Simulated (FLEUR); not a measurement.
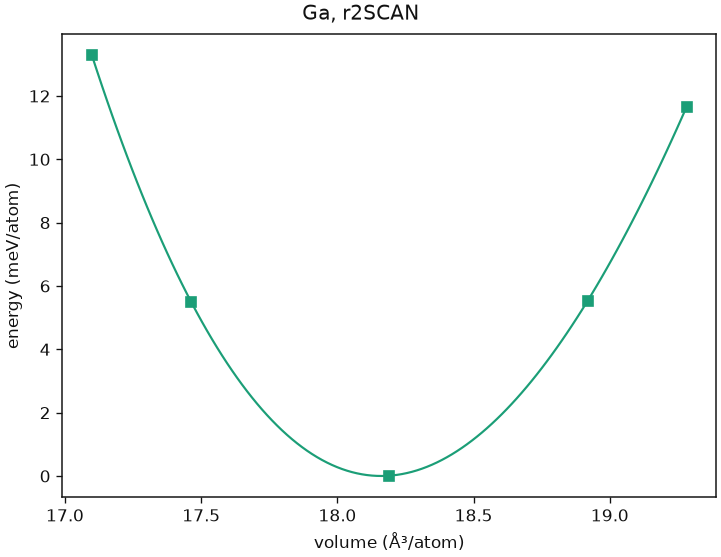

Figure. Energy against volume for Ga, space group P2_1/m (No. 11).

A third-order Birch–Murnaghan fit gives V0 = 18.16 Å³/atom, B0 = 60.8 GPa and B′ = 5.0. The energy is 13.28 meV/atom at volume 17.10 Å³/atom and 11.66 meV/atom at 19.28 Å³/atom; the lowest computed point is at volume 18.19 Å³/atom (0.01 meV/atom).

Calculation (FLEUR MaX-R8.1 (later development tree)): all-electron LAPW DFT, no spin polarisation; energies at scaled volumes of the given cell, shape and fractions fixed, counted from the fit's minimum, third-order Birch-Murnaghan fit. Level: r2SCAN.

```json
{"setting": "k mesh", "value": "10×8×7"}
{"setting": "occupations", "value": "Fermi–Dirac"}
{"setting": "smearing width", "value": "0.05 eV"}
{"setting": "potentials", "value": "all electron"}
{"setting": "program settings", "value": "basis FLAPW, kmax 4.26 1/bohr"}
```

Cell as given: a = 2.778 Å, b = 3.282 Å, c = 4.210 Å, α = 90.00°, β = 108.61°, γ = 90.00°; 2 atoms.

Caveats: the atomic fractions, and in a volume scan the shape, are frozen while scaling, which makes layered, chain and framework solids too stiff.
